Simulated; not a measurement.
System: Pd.

Method: structures of one element relaxed from several starts, energies per atom over the lowest found; plane waves with PAW datasets, scalar-relativistic, 0 K, zero pressure, differences under 4 meV/atom not resolved, mostly without spin and no moment found where it was tried; k meshes differ from cell to cell, which blurs steps of a few meV. Level: PBEsol.

```tsv
setting	value
wave cutoff	420 eV
```

The lowest cell of each common structure type is shown, the nine lowest types at most, among those that were run; symmetric cells are held by their symmetry and may be saddle points.

Describe the result: the energies of relaxed structures above the lowest found. The cases: A15; bcc; dhcp; beta-tin; fcc; omega; simple hexagonal; 9R (Sm type); hcp.

The lowest is fcc; among the types shown, next comes dhcp, from 19.0 meV/atom up. In rising order: fcc (0.0); dhcp (19.0); 9R (Sm type) (26.1); hcp (40.6); bcc (54.6); omega (130.3); A15 (146.9); simple hexagonal (300.5); beta-tin (404.5), in meV/atom. The volume per atom, in Å³, is 14.95 for A15, 14.66 for bcc, 14.58 for dhcp, 16.00 for beta-tin, 14.55 for fcc, 14.88 for omega, 15.74 for simple hexagonal, 14.59 for 9R (Sm type) and 14.62 for hcp.

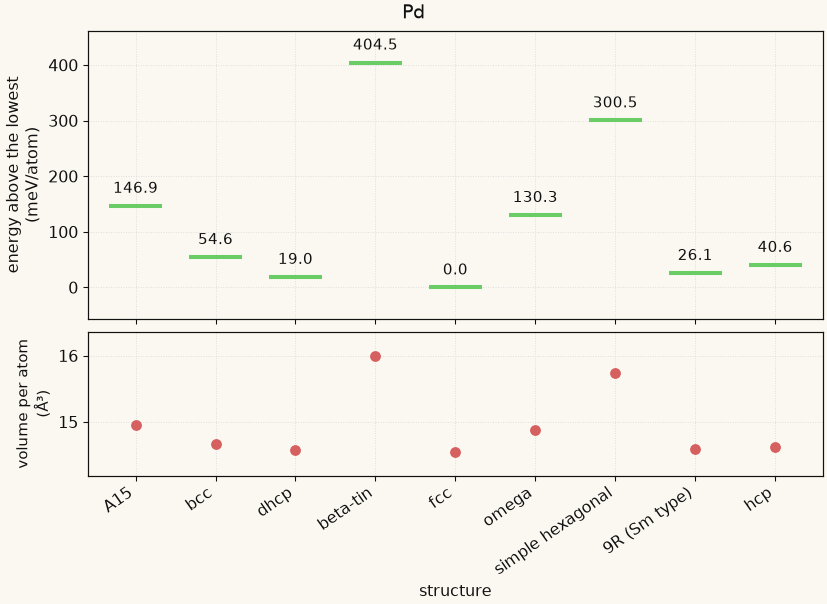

Keep in mind: the lowest cell of this level need not be the phase observed; 1 cell of other types, from 180 meV/atom up, lies in this range and isn't shown.

Time and hardware: 13 timed runs behind this (PBEsol cell relaxation) took 3.7 s to 3.4 min of wall time each (median 32 s), on 1 to 4 threads of Intel Xeon 6975P-C (Granite Rapids), where recorded. Some hosts were shared with other jobs. The program was a development build.
